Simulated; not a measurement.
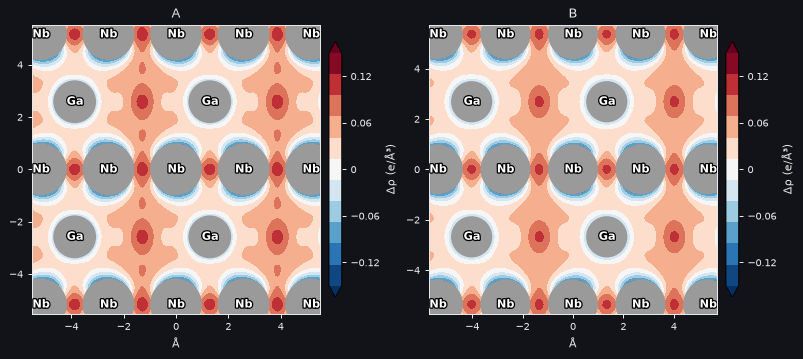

Nb₃Ga: deformation density on the (001) plane of the conventional cell at two volumes, with the same fractional coordinates and one colour scale. Grey discs cover the cores.

Space group Pm-3n.

Level of theory: DFT PBE, scalar-relativistic, plane waves, PAW.

> Which panel is the larger cell, by how much, and what changes?

B is the larger cell: B has 112 % of the volume of A. From A to B, Nb–Nb goes from 2.58 to 2.68 Å, and Δρ at its midpoint from +0.11 to +0.1 e/Å³. From A to B, Ga–Nb goes from 2.89 to 3.00 Å, and Δρ at its midpoint from +0.010 to +0.012 e/Å³. The pressure is 2 GPa in A and −14 GPa in B. The rearranged charge is 0.36 e an atom in A and 0.38 e in B.

Of two timed runs behind this (inputs of 8 atoms), the shorter took 55 s of wall time and the longer 59 s, on 2 threads of Arm Neoverse N1. The hosts were shared, and the program was a development build.
